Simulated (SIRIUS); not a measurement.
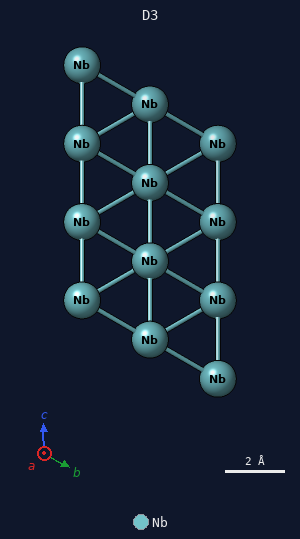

Solid Nb (set up in Im-3m), relaxed (cell and atoms) with several dispersion corrections. The picture shows the result with D3. A ball-and-stick model of the cell of the calculation, repeated 1 × 2 × 3 with one cell outlined, seen along the a axis.

Computed with SIRIUS 7.12.0: RPBE, dojo-sr-pbe-0.4.1-standard. Settings: plane-wave cutoff 1127 eV; k-point mesh 8 × 8 × 8; occupations fermi-dirac; smearing width 0.05 eV; optimiser BFGS; no spin polarisation.

```
dispersion correction  volume (Å³/atom)  a (Å)
               D3(BJ)                 ?      ?
                   D3            17.646  2.841
                   D4            17.981  2.859
                 none            18.491  2.885
```

**Estimate the missing row from the others, and compare with the calculation.**

With D3(BJ) the volume is the smallest of the series, below D3 (17.646). The calculation gives 14.571 Å³/atom (a = 2.665 Å). In order of volume: D3(BJ) < D3 < D4 < none; the spread is 26.9 %.

Whether another phase lies lower wasn't checked.

Wall times: RPBE cell relaxation, 27 s; RPBE+D3 cell relaxation, 34 s; RPBE+D3(BJ) cell relaxation, 34 s; RPBE+D4 cell relaxation, 44 s. They ran on one thread of Intel Xeon Platinum 8488C (Sapphire Rapids). The times give a sense of scale, and aren't a controlled comparison. The hosts were shared with other jobs.
